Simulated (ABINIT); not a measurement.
InP: phonons q calculation (part 2 of 2)

The same run, continued: InP (F-43m, 2 atoms in the cell); Kohn-Sham DFT of a periodic cell, LDA, JTH PAW LDA v2.0, no spin polarisation (ABINIT 10.8.3); cutoff 408.17 eV, 4×4×4 k-mesh, fixed occupations. The structure derives from an entry of the Crystallography Open Database.

Geometry of the input (Å; fractional positions):
```
0.0000  2.9305  2.9305
2.9305  0.0000  2.9305
2.9305  2.9305  0.0000
In 0.0000  0.0000  0.0000
P  0.7500  0.7500  0.7500
```

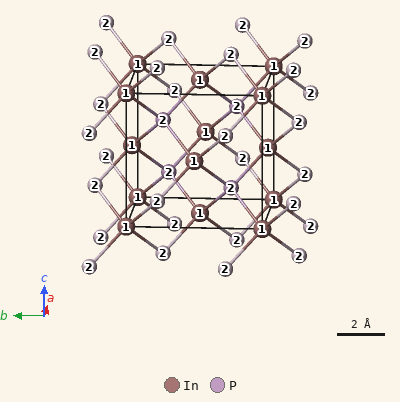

**Figure 1.** The structure as given in the input (ball-and-stick view of the cell 4 times as large as that of the calculation, set on its symmetry axes, seen at an oblique angle; neighbours outside the cell are drawn fainter; atoms are numbered from 1 in the order of the input).

The program's output, continued:
```
 cartesian forces (hartree/bohr) at end:
    1     -0.00000000000000    -0.00000000000000    -0.00000000000000
    2     -0.00000000000000    -0.00000000000000    -0.00000000000000
 frms,max,avg= 0.0000000E+00 0.0000000E+00   0.000E+00  0.000E+00  0.000E+00 h/b

 cartesian forces (eV/Angstrom) at end:
    1     -0.00000000000000    -0.00000000000000    -0.00000000000000
    2     -0.00000000000000    -0.00000000000000    -0.00000000000000
 frms,max,avg= 0.0000000E+00 0.0000000E+00   0.000E+00  0.000E+00  0.000E+00 e/A
 length scales=  7.831691845232  7.831691845232  7.831691845232 bohr
              =  4.144352844500  4.144352844500  4.144352844500 angstroms
 Fermi (or HOMO) energy (hartree) =   0.15984   Average Vxc (hartree)=  -0.35341
 Eigenvalues (hartree) for nkpt=  10  k points:
 kpt#   1, nband=  9, wtk=  0.09375, kpt= -0.1250 -0.2500  0.0000 (reduced coord)
  -0.35580   -0.35218   -0.35206   -0.34800   -0.34722   -0.23501    0.05432    0.13154
   0.13184
 prteigrs : prtvol=0 or 1, do not print more k-points.

--- !EnergyTerms
iteration_state     : {dtset: 1, }
comment             : Components of total free energy in Hartree
kinetic             :  1.65253198942861E+01
hartree             :  2.36968643604964E+01
xc                  : -9.75238981157734E+00
Ewald energy        : -4.48602020672642E+01
psp_core            :  1.31401313190983E+00
local_psp           : -6.49176258432662E+01
PAW spherical_terms :  1.30964710447590E+01
total_energy        : -6.48975492906566E+01
total_energy_eV     : -1.76595228016565E+03
...

--- !EnergyTermsDC
iteration_state     : {dtset: 1, }
comment             : '"Double-counting" decomposition of free energy'
band_energy         : -3.54381012360267E+00
Ewald energy        : -4.48602020672642E+01
psp_core            :  1.31401313190983E+00
xc_dc               : -2.62679818825096E+01
PAW spherical_terms :  8.46043165458314E+00
total_energy_dc     : -6.48975492868836E+01
total_energy_dc_eV  : -1.76595228006298E+03
...

--- !EnergyTermsWithPAWCore
iteration_state     : {dtset: 1, }
comment             : 'Components of total free energy, including PAW core contributions'
Total energy        : -6.21757880101848E+03
Total energy DC     : -6.21757880101471E+03
Total energy (eV)   : -1.69188938269337E+05
Total energy DC (eV): -1.69188938269235E+05
...

 Cartesian components of stress tensor (hartree/bohr^3)
  sigma(1 1)=  4.59240421E-05  sigma(3 2)=  0.00000000E+00
  sigma(2 2)=  4.59240421E-05  sigma(3 1)=  0.00000000E+00
  sigma(3 3)=  4.59240421E-05  sigma(2 1)=  0.00000000E+00

-Cartesian components of stress tensor (GPa)         [Pressure= -1.3511E+00 GPa]
- sigma(1 1)=  1.35113197E+00  sigma(3 2)=  0.00000000E+00
- sigma(2 2)=  1.35113197E+00  sigma(3 1)=  0.00000000E+00
- sigma(3 3)=  1.35113197E+00  sigma(2 1)=  0.00000000E+00

================================================================================
== DATASET  2 ==================================================================

--- !DatasetInfo
iteration_state: {dtset: 2, }
dimensions: {natom: 2, nkpt: 256, mband: 9, nsppol: 1, nspinor: 1, nspden: 1, mpw: 953, }
cutoff_energies: {ecut:  15.0, pawecutdg:  30.0, }
electrons: {nelect:   1.80000000E+01, charge:   0.00000000E+00, occopt:   1.00000000E+00, tsmear:   1.00000000E-02, }
meta: {optdriver: 1, rfphon: 1, }
...

 mkfilename : getwfk/=0, take file _WFK from output of DATASET   1.

 Exchange-correlation functional for the present dataset will be:
  LDA: Perdew-Wang 92 LSD fit to Ceperley-Alder data - ixc=7
  J.P.Perdew and Y.Wang, PRB 45, 13244 (1992)

 Real(R)+Recip(G) space primitive vectors, cartesian coordinates (Bohr,Bohr^-1):
 R(1)=  0.0000000  5.5378424  5.5378424  G(1)= -0.0902879  0.0902879  0.0902879
 R(2)=  5.5378424  0.0000000  5.5378424  G(2)=  0.0902879 -0.0902879  0.0902879
 R(3)=  5.5378424  5.5378424  0.0000000  G(3)=  0.0902879  0.0902879 -0.0902879
 Unit cell volume ucvol=  3.3966576E+02 bohr^3
 Angles (23,13,12)=  6.00000000E+01  6.00000000E+01  6.00000000E+01 degrees
 setup1 : take into account q-point for computing boxcut.

 Coarse grid specifications (used for wave-functions):

 getcut: wavevector=  0.5000  0.5000  0.5000  ngfft=  30  30  30
         ecut(hartree)=     15.000   => boxcut(ratio)=   2.12452

 Fine grid specifications (used for densities):

 getcut: wavevector=  0.5000  0.5000  0.5000  ngfft=  40  40  40
         ecut(hartree)=     30.000   => boxcut(ratio)=   2.02002
--------------------------------------------------------------------------------

 ==>  initialize data related to q vector <==

 The list of irreducible perturbations for this q vector is:
    1)    idir= 1    ipert=   1
    2)    idir= 1    ipert=   2

================================================================================

 The perturbation idir=   2  ipert=   1 is
 symmetric of a previously calculated perturbation.
 So, its SCF calculation is not needed.

 The perturbation idir=   3  ipert=   1 is
 symmetric of a previously calculated perturbation.
 So, its SCF calculation is not needed.

 The perturbation idir=   2  ipert=   2 is
 symmetric of a previously calculated perturbation.
 So, its SCF calculation is not needed.

 The perturbation idir=   3  ipert=   2 is
 symmetric of a previously calculated perturbation.
 So, its SCF calculation is not needed.

--------------------------------------------------------------------------------
 Perturbation wavevector (in red.coord.)   0.500000  0.500000  0.500000
 Perturbation : displacement of atom   1   along direction   1
 Found     2 symmetries that leave the perturbation invariant.
 symkpt : the number of k-points, thanks to the symmetries,
 is reduced to   144 .

--------------------------------------------------------------------------------

--------------------------------------------------------------------------------

 Initialisation of the first-order wave-functions :
  ireadwf=   0

--- !BeginCycle
iteration_state: {dtset: 2, }
solver: {iscf: 7, nstep: 80, nline: 4, wfoptalg: 10, }
tolerances: {tolvrs: 1.00E-08, }
...

     iter   2DEtotal(Ha)        deltaE(Ha) residm    vres2
-ETOT  1   4882.7160596627      2.936E+03 1.948E+01 4.834E+07
 ETOT  2   133.49551299760     -4.749E+03 5.684E+00 9.010E+05
 ETOT  3   27.513449662950     -1.060E+02 2.723E-01 3.007E+05
 ETOT  4   6.7913960723000     -2.072E+01 6.495E-02 1.433E+04
 ETOT  5   5.9140177660775     -8.774E-01 4.021E-03 2.369E+03
 ETOT  6   5.7621163777072     -1.519E-01 7.006E-04 2.023E+01
 ETOT  7   5.7591341346812     -2.982E-03 5.218E-05 2.918E+00
 ETOT  8   5.7589156989066     -2.184E-04 2.470E-06 5.399E-02
 ETOT  9   5.7589097361243     -5.963E-06 4.731E-07 2.086E-03
 ETOT 10   5.7589094227024     -3.134E-07 8.428E-09 3.819E-04
 ETOT 11   5.7589093975731     -2.513E-08 1.226E-09 3.405E-05
 ETOT 12   5.7589093922930     -5.280E-09 5.376E-11 1.061E-06
 ETOT 13   5.7589093922157     -7.731E-11 1.270E-11 2.437E-07
 ETOT 14   5.7589093920620     -1.537E-10 7.688E-13 5.255E-09

 At SCF step   14       vres2   =  5.25E-09 < tolvrs=  1.00E-08 =>converged.
================================================================================

 ----iterations are completed or convergence reached----

 Mean square residual over all n,k,spin=   13.042E-15; max=  76.877E-14

 2DEtotal=    0.5758909392E+01 Ha. Also 2DEtotal=    0.156707907823E+03 eV
    (2DErelax=   -1.9406998771E+03 Ha. 2DEnonrelax=    1.9464587865E+03 Ha)
    (  non-var. 2DEtotal :    5.7589068554E+00 Ha)

--------------------------------------------------------------------------------
 Perturbation wavevector (in red.coord.)   0.500000  0.500000  0.500000
 Perturbation : displacement of atom   2   along direction   1
 Found     2 symmetries that leave the perturbation invariant.
 symkpt : the number of k-points, thanks to the symmetries,
 is reduced to   144 .

--------------------------------------------------------------------------------

--------------------------------------------------------------------------------

 Initialisation of the first-order wave-functions :
  ireadwf=   0

--- !BeginCycle
iteration_state: {dtset: 2, }
solver: {iscf: 7, nstep: 80, nline: 4, wfoptalg: 10, }
tolerances: {tolvrs: 1.00E-08, }
...

     iter   2DEtotal(Ha)        deltaE(Ha) residm    vres2
-ETOT  1   607.53673144457      4.364E+02 4.921E+00 6.508E+06
 ETOT  2   14.789045536457     -5.927E+02 1.786E+00 4.263E+04
 ETOT  3   7.8578617547859     -6.931E+00 4.326E-02 1.079E+04
 ETOT  4   6.9359262460751     -9.219E-01 1.695E-03 1.049E+03
 ETOT  5   6.8567973756966     -7.913E-02 4.790E-04 4.126E+01
 ETOT  6   6.8538896909586     -2.908E-03 1.551E-05 2.707E+00
 ETOT  7   6.8536611062095     -2.286E-04 2.577E-06 1.435E-01
 ETOT  8   6.8536414587613     -1.965E-05 2.115E-07 1.825E-02
 ETOT  9   6.8536399146967     -1.544E-06 2.289E-08 1.599E-03
 ETOT 10   6.8536397446414     -1.701E-07 4.550E-09 6.586E-05
 ETOT 11   6.8536397340589     -1.058E-08 4.948E-11 1.909E-06
 ETOT 12   6.8536397339369     -1.220E-10 3.685E-12 7.858E-08
 ETOT 13   6.8536397339254     -1.151E-11 1.087E-13 7.511E-09

 At SCF step   13       vres2   =  7.51E-09 < tolvrs=  1.00E-08 =>converged.
================================================================================

 ----iterations are completed or convergence reached----

 Mean square residual over all n,k,spin=   86.178E-16; max=  10.874E-14

 2DEtotal=    0.6853639734E+01 Ha. Also 2DEtotal=    0.186497037991E+03 eV
    (2DErelax=   -1.6426542655E+02 Ha. 2DEnonrelax=    1.7111906628E+02 Ha)
    (  non-var. 2DEtotal :    6.8536328899E+00 Ha)

================================================================================

 ---- first-order wavefunction calculations are completed ----

 ==> Compute Derivative Database <==

  Dynamical matrix, in cartesian coordinates,
   if specified in the inputs, asr has been imposed
     j1       j2             matrix element
  dir pert dir pert     real part    imaginary part

   1    1   1    1         0.0805732925        -0.0000000000
   1    1   2    1         0.0133187686         0.0000000000
   1    1   3    1         0.0133187686         0.0000000000
   1    1   1    2        -0.0431412048        -0.0000000001
   1    1   2    2         0.0326099954         0.0000000000
   1    1   3    2         0.0326099954         0.0000000000

   2    1   1    1         0.0133187686         0.0000000000
   2    1   2    1         0.0805732925        -0.0000000000
   2    1   3    1         0.0133187686         0.0000000000
   2    1   1    2         0.0326099954         0.0000000000
   2    1   2    2        -0.0431412048        -0.0000000001
   2    1   3    2         0.0326099954         0.0000000000

   3    1   1    1         0.0133187686         0.0000000000
   3    1   2    1         0.0133187686         0.0000000000
   3    1   3    1         0.0805732925        -0.0000000000
   3    1   1    2         0.0326099954         0.0000000000
   3    1   2    2         0.0326099954         0.0000000000
   3    1   3    2        -0.0431412048        -0.0000000001

   1    2   1    1        -0.0431409015         0.0000000000
   1    2   2    1         0.0326098596         0.0000000000
   1    2   3    1         0.0326098596         0.0000000000
   1    2   1    2         0.1011511834        -0.0000000000
   1    2   2    2         0.0105890711         0.0000000000
   1    2   3    2         0.0105890711         0.0000000000

   2    2   1    1         0.0326098596         0.0000000000
   2    2   2    1        -0.0431409015         0.0000000000
   2    2   3    1         0.0326098596         0.0000000000
   2    2   1    2         0.0105890711         0.0000000000
   2    2   2    2         0.1011511834        -0.0000000000
   2    2   3    2         0.0105890711         0.0000000000

   3    2   1    1         0.0326098596         0.0000000000
   3    2   2    1         0.0326098596         0.0000000000
   3    2   3    1        -0.0431409015         0.0000000000
   3    2   1    2         0.0105890711         0.0000000000
   3    2   2    2         0.0105890711         0.0000000000
   3    2   3    2         0.1011511834        -0.0000000000

  Phonon wavevector (reduced coordinates) :  0.50000  0.50000  0.50000
 Phonon energies in Hartree :
   1.249787E-04  1.249787E-04  6.983240E-04  1.381905E-03  1.381905E-03
   1.480256E-03
 Phonon frequencies in cm-1    :
   2.742965E+01  2.742965E+01  1.532644E+02  3.032931E+02  3.032931E+02
   3.248786E+02

== END DATASET(S) ==============================================================
================================================================================

 -outvars: echo values of variables after computation  --------
            acell      7.8316918452E+00  7.8316918452E+00  7.8316918452E+00 Bohr
           etotal1    -6.4897549287E+01
           etotal2     6.8536397339E+00
            fcart1    -0.0000000000E+00 -0.0000000000E+00 -0.0000000000E+00
                      -0.0000000000E+00 -0.0000000000E+00 -0.0000000000E+00
            fcart2     0.0000000000E+00  0.0000000000E+00  0.0000000000E+00
                       0.0000000000E+00  0.0000000000E+00  0.0000000000E+00
            rprim      0.0000000000E+00  7.0710678120E-01  7.0710678120E-01
                       7.0710678120E-01  0.0000000000E+00  7.0710678120E-01
                       7.0710678120E-01  7.0710678120E-01  0.0000000000E+00
           strten1     4.5924042111E-05  4.5924042111E-05  4.5924042111E-05
                       0.0000000000E+00  0.0000000000E+00  0.0000000000E+00
           strten2     0.0000000000E+00  0.0000000000E+00  0.0000000000E+00
                       0.0000000000E+00  0.0000000000E+00  0.0000000000E+00
           xangst      0.0000000000E+00  0.0000000000E+00  0.0000000000E+00
                       4.3957500000E+00  4.3957500000E+00  4.3957500000E+00
             xred      0.0000000000E+00  0.0000000000E+00  0.0000000000E+00
                       7.5000000000E-01  7.5000000000E-01  7.5000000000E-01
 Calculation completed.
```

Summary:

```json
{"quantity": "outcome", "value": "converged"}
{"quantity": "space group (tolerance 0.01 Å)", "value": "F-43m (216)"}
{"quantity": "electrons treated", "value": "18"}
{"quantity": "free energy", "value": "−1765.9523 eV"}
{"quantity": "Fermi energy", "value": "4.349 eV"}
{"quantity": "pressure", "value": "−1.35 GPa"}
{"quantity": "largest force (length of the vector)", "value": "under 0.001 eV/Å"}
```

Notes:

Also noted for this run: chneut/=0 not allowed with q/=0 => chneut reset to 0 locally; asr/=0 not allowed with q/=0 => asr reset to 0 locally. Points of doubt noted for this run: cutoff too low for stress.

Hardware: one thread of Arm Neoverse V1. The host was shared with other jobs.
